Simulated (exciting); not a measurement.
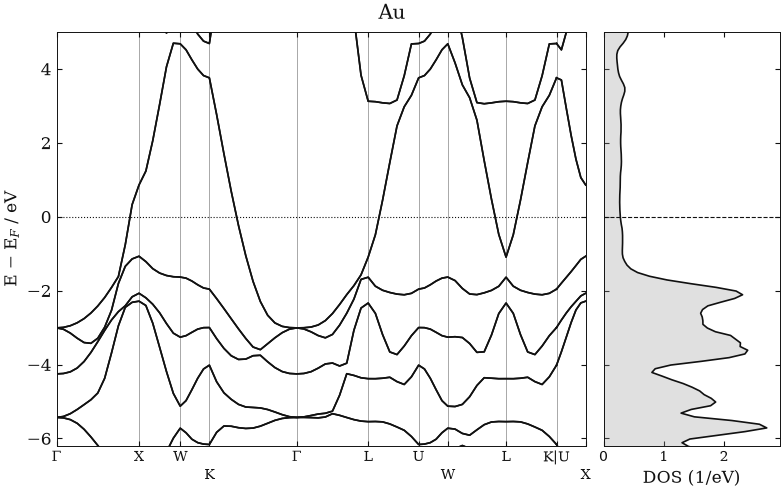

Band structure and density of states. Energies are counted from the Fermi level.

Question: Which Bravais lattice do the labels of the path belong to?

Answer: A face-centred cubic lattice: the path Γ–X–W–K–Γ–L–U–W–L–K|U–X runs through the special points of its Brillouin zone.

The material is fcc Au, space group Fm-3m, 1 atom in the primitive cell; cubic a = 4.070 Å.

Level of theory: PBEsol, all-electron LAPW+lo, shipped species files, valence relativity iora*, spin-orbit coupling, no magnetisation, 8×8×8 k mesh, Fermi-Dirac smearing of 0.05 eV; code exciting.

Question: Does this material conduct, going by its bands?

Answer: A metal: 2 spinor bands cross the Fermi level along this path (the two partners of a degenerate pair count as two).

Question: On which lines of the path do bands cross the Fermi level?

Answer: Bands cross the Fermi level on Γ–X, K–Γ, L–U, W–L and L–K, and not on X–W, W–K, Γ–L, U–W and U–X.

Question: What is the density of states at the Fermi level?

Answer: The density of states at the Fermi level is about 0.28 per eV and cell (mean within 0.25 eV).

Question: Which levels at U lie nearest to the Fermi level?

Answer: At U the nearest levels lie 1.96 eV below and 3.76 eV above the Fermi level.

The k mesh is thin for a metal, so its Fermi level is uncertain by some hundredths of an eV. The k mesh is thin for a density of states, so fine features aren't converged. Bands are joined in order of energy, so crossings between the computed points show as kinks or gaps.

The PBEsol band structure with spin-orbit coupling behind this took 96 s on one thread of Arm Neoverse V2. Command: `OMP_NUM_THREADS=1 exciting_smp`. The host was shared, so the time is rough.
